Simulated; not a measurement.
A series of calculations on ScAs

## 1. Relaxation

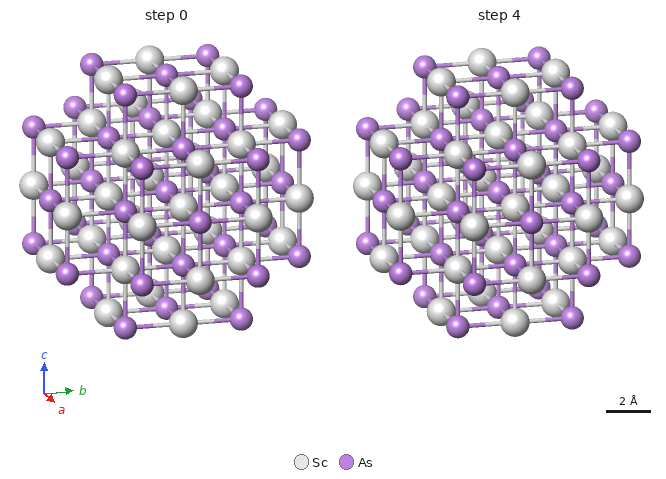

The structure of solid ScAs (set up in Fm-3m) before (left) and after (right) a relaxation, at one scale.

Style: ball-and-stick. Shown: the conventional cell (4 times the calculation's cell), slightly off an axis. Lengths and directions refer to the drawn axes.

Method: DFT PBEsol, scalar-relativistic, plane waves, PAW. Settings: plane-wave cutoff 420 eV; k-point mesh 14 × 14 × 14; occupations gaussian; smearing width 0.1 eV; no spin polarisation; cell and atoms relaxed; force threshold 0.005 eV/Å; at most 80 steps.

Describe what moved and what it gained.

Answer. The atoms keep their places relative to the cell (all moves are under 0.005 Å). The volume changes by −4.1 %, with a = b = c 5.487 → 5.411 Å (−1.4 %). Some distances before and after: As–Sc 2.744 → 2.705 Å. The space group stays Fm-3m (No. 225). Over 3 accepted moves (4 points after the start) the energy falls by 19.7 meV per cell of the calculation. All forces vanish by symmetry, so only the cell relaxes. Pressure: −3.58 GPa at the start and −0.01 GPa at the end. The SCF was repeated once at an unchanged geometry on a basis and grid sized afresh for the cell, which shifted the energy by 0.2 meV per cell of the calculation at most. The run took roughly 22 core-seconds on a shared host.

## 2. Relaxation

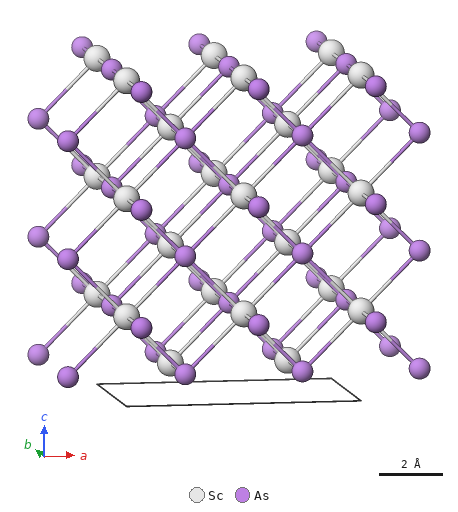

Starting structure of a slab of composition ScAs (cut from the Fm-3m phase). The picture is a ball-and-stick view of the 2 × 1 repeat of the cell, outlined in the plane, without the vacuum, seen slightly off an axis.

Case: (1 1 0) slab, atoms relaxed. The slab is the (1 1 0) face of ScAs.

Computed with DFT PBEsol, scalar-relativistic, plane waves, PAW.

Input file:
```yaml
crystal:
  lattice:
    - [3.8258983553, 0.0, 0.0]
    - [0.0, 5.4106373423, 0.0]
    - [0.0, 0.0, 24.5647458882]
  atoms:
    - { symbol: Sc, position: [0.5, 0.5, 0.3053155947] }
    - { symbol: As, position: [0.5, 0.0, 0.3053155947] }
    - { symbol: Sc, position: [0.0, 0.0, 0.3831893568] }
    - { symbol: As, position: [0.0, 0.5, 0.3831893568] }
    - { symbol: Sc, position: [0.5, 0.5, 0.4610631189] }
    - { symbol: As, position: [0.5, 0.0, 0.4610631189] }
    - { symbol: Sc, position: [0.0, 0.0, 0.5389368811] }
    - { symbol: As, position: [0.0, 0.5, 0.5389368811] }
    - { symbol: Sc, position: [0.5, 0.5, 0.6168106432] }
    - { symbol: As, position: [0.5, 0.0, 0.6168106432] }
    - { symbol: Sc, position: [0.0, 0.0, 0.6946844053] }
    - { symbol: As, position: [0.0, 0.5, 0.6946844053] }
basis:
  ecutwfc: 420
kpoints:
  mp_grid: { grid: [9, 7, 1] }
hamiltonian:
  xc: pbesol
scf:
  occupations: { method: gaussian, width: 0.1 }
output:
  forces: true
  eigenvalues: true
relax:
  adjacent_minimum: "off"
  f_tol: 0.02
  max_steps: 60
efield:
  axis: 3
  dipole_correction: true
```

What does the optimiser find from here?

Over 3 geometry steps the energy falls by 0.436 eV per cell of the calculation. Largest force component: 1.5 eV/Å at the start, 0.0046 eV/Å at the end. The largest moves relative to the layer's centre, 0.21 Å, are those of Sc1 and Sc11. Sc11 goes along the normal (−c). Largest moves by element: Sc 0.21 Å, As 0.15 Å. The cell stays as it was. Among the contacts that change: As10–Sc11 2.705 → 2.585 Å, As2–Sc3 2.705 → 2.747 Å, As8–Sc9 2.705 → 2.743 Å, As6–Sc7 2.705 → 2.676 Å. Bond angles that change, for instance: Sc11–As12–Sc11 180.0° → 164.8°, As2–Sc1–As2 180.0° → 164.8°, Sc1–As4–Sc1 90.0° → 95.4°. The run took about 8 core-minutes on a shared host.

The end point in the same view:

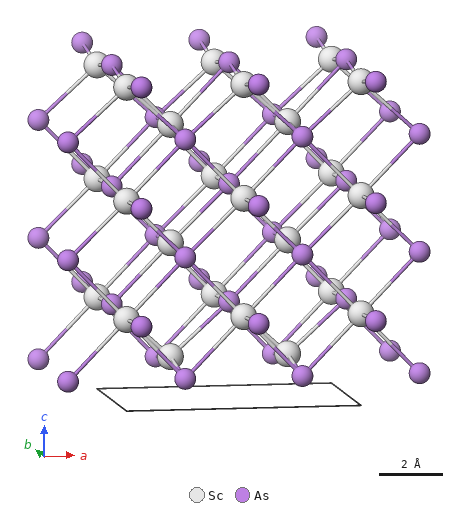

## 3. A change

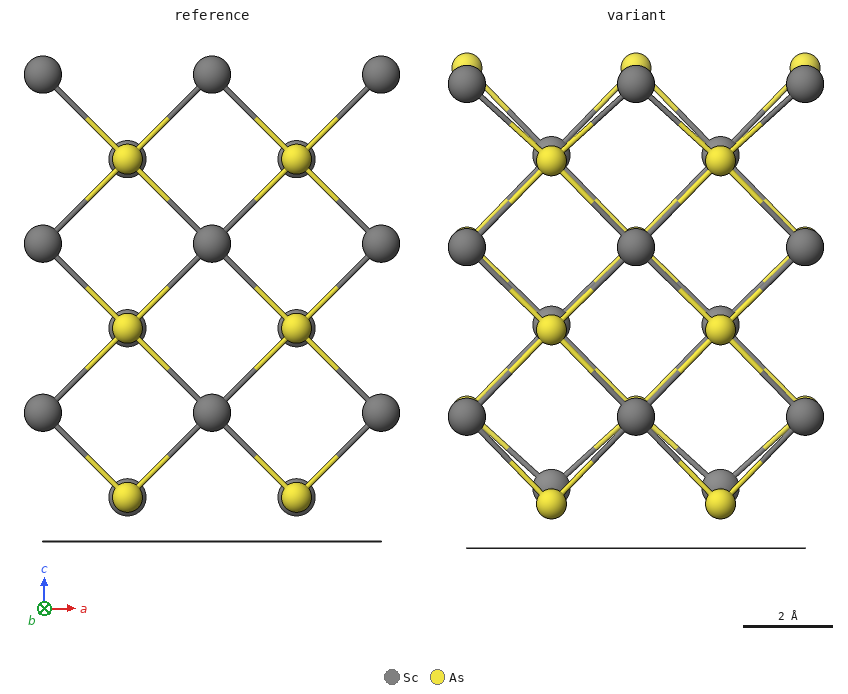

Left: a (1 1 0) slab of ScAs as cut from the relaxed bulk. Right: the same structure after one change, at the same scale. The picture is a ball-and-stick view of the 2 × 1 repeat of the cell, outlined in the plane, without the vacuum, seen along the b axis.

Method: DFT PBEsol, scalar-relativistic, plane waves, PAW. Set-up: plane-wave cutoff 420 eV; occupations gaussian; smearing width 0.1 eV; no spin polarisation. The k-mesh is chosen for each cell (9×7×18, 9×7×1).

The atoms of the slab are relaxed at the bulk's in-plane cell.

And its effect?

Answer. The surface energy (mean of the two faces) falls from 1.68 to 1.51 J/m². The top spacing, between the ScAs and ScAs planes, goes from 1.91 to 1.86 Å (−3.0 %), the bottom one (ScAs to ScAs) from 1.91 to 1.86 Å (−3.0 %). The top plane rumples by 0.36 Å. The work function of the top face goes from 3.57 to 4.21 eV. The cell doesn't change. The largest moves relative to the layer's centre, 0.21 Å, are those of Sc atoms. Largest moves by element: Sc 0.21 Å, As 0.15 Å. Among the bonded contacts that change: As–Sc 2.705 → 2.585 to 2.747 Å.
